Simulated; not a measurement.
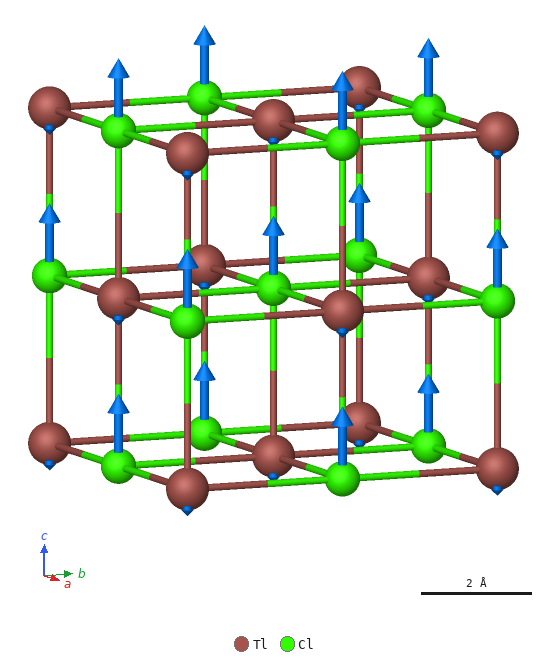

One vibrational mode of crystalline TlCl at the zone centre. The blue arrows give the relative displacements of the atoms. The picture is a ball-and-stick view of the conventional cell (4 times the calculation's cell), seen slightly off an axis. Lengths and directions refer to the drawn axes.

The calculation used DFT LDA, scalar-relativistic, plane waves, PAW.

The input:
```yaml
crystal:
  lattice:
    - [0.0, 3.0984315817, 3.0984315817]
    - [3.0984315817, 0.0, 3.0984315817]
    - [3.0984315817, 3.0984315817, 0.0]
  atoms:
    - { symbol: Tl, position: [0.0, 0.0, 0.0] }
    - { symbol: Cl, position: [0.5, 0.5, 0.5] }
basis:
  ecutwfc: 420
kpoints:
  mp_grid: { grid: [8, 8, 8] }
hamiltonian:
  xc: lda
scf:
  occupations: { method: fixed }
output:
  eigenvalues: true
phonons:
  method: dfpt
  dielectric: true
  rigid_motions: translations
  eigenvectors: true
```

Frequencies are those without the non-analytic (LO–TO) term.

> Describe the mode and give its frequency.

This is the T₁u mode (triply degenerate; one member of the set is drawn) at 89 cm⁻¹, the only optical level, infrared-active by symmetry. The Cl sublattice moves against the Tl sublattice, along c; it stretches short Cl–Tl bonds (3.10 Å); the kinetic energy is shared as Cl 85 %, Tl 15 %. Its infrared intensity is 8.5 (D/Å)²/amu for the set. The value is the transverse one; the longitudinal partner lies at 166 cm⁻¹.

Time and hardware: the LDA phonon run behind this took 74 s on one thread (processor not recorded). The program was a development build.
